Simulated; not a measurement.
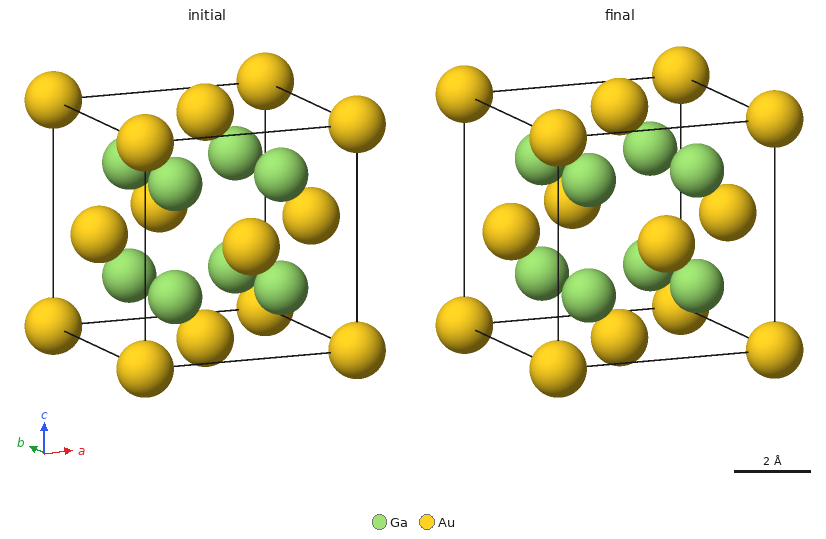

The structure of solid Ga2Au (a generated structure, set up in Fm-3m) before (left) and after (right) a relaxation, at one scale.

A spheres-only model of the conventional cell (4 times the calculation's cell), seen slightly off an axis. Lengths and directions refer to the drawn axes.

Case: Al → Ga on all its sites, cell and atoms relaxed.

Level of theory: DFT PBE, scalar-relativistic, plane waves, PAW. (plane-wave cutoff 420 eV; k-point mesh 12 × 12 × 12; occupations gaussian; smearing width 0.1 eV; no spin polarisation; cell and atoms relaxed; force threshold 0.01 eV/Å; at most 60 steps)

Describe what moved and what it gained.

After 2 accepted moves (3 points after the start) the energy has fallen by 52.6 meV per cell of the calculation. All forces vanish by symmetry, so only the cell relaxes. The pressure goes from 5.04 to −0.07 GPa. The SCF was repeated once at an unchanged geometry on a basis and grid sized afresh for the cell, which shifted the energy by 1.2 meV per cell of the calculation at most. No atom moves by more than 0.005 Å relative to the cell. Cell: a = b = c 6.083 → 6.214 Å (+2.2 %). Volume +6.6 %. Among the contacts that change: Au–Ga 2.634 → 2.691 Å. The space group stays Fm-3m (No. 225).

The PBE cell relaxation behind this (3 atoms in its input) took 21 s (wall time) on one thread (processor not recorded). The program was a development build.
